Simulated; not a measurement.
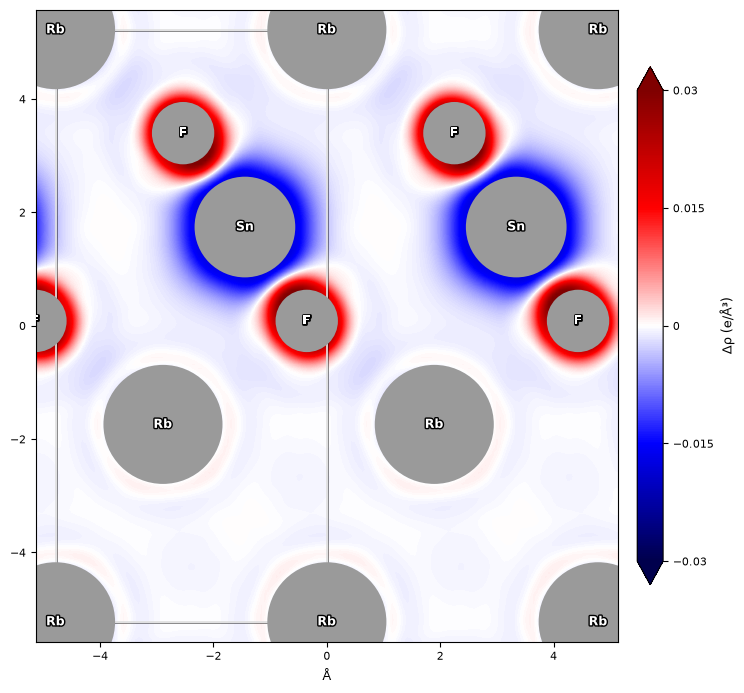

Rb₂SnF₆: difference of two self-consistent densities at the same geometry, ρ(r2SCAN) − ρ(PBE), on the (110) plane of the conventional cell. Grey discs cover the cores, where the PAW densities can't be compared. Cores are masked to 1.0 Å (Rb), 0.9 Å (Sn) and 0.6 Å (F).

Space group P-3m1. The cell comes from a database of computed structures, not from a measurement.

Both runs: unnamed code, scalar-relativistic, plane waves and PAW, same cutoff, k-points and PAW files (made with PBE).

How does the change of level move the electrons?

Answer. Against PBE, and outside the masked cores, the largest gain lies at the edge of the masked core of F, and the largest loss lies at the edge of the masked core of Sn. Bader charges are Rb +0.91, Sn +2.69 and F −0.75 e with PBE and Rb +0.92, Sn +2.81 and F −0.78 e with r2SCAN. At this volume the pressure is 3 GPa with PBE and 0 GPa with r2SCAN. The gap on the mesh is 5.59 eV with PBE and 6.43 eV with r2SCAN.

Timing: of two timed runs behind this (inputs of 9 atoms), the shorter took 63 s of wall time and the longer 70 s, on 2 threads of Arm Neoverse N1. The hosts were shared, and the program was a development build.
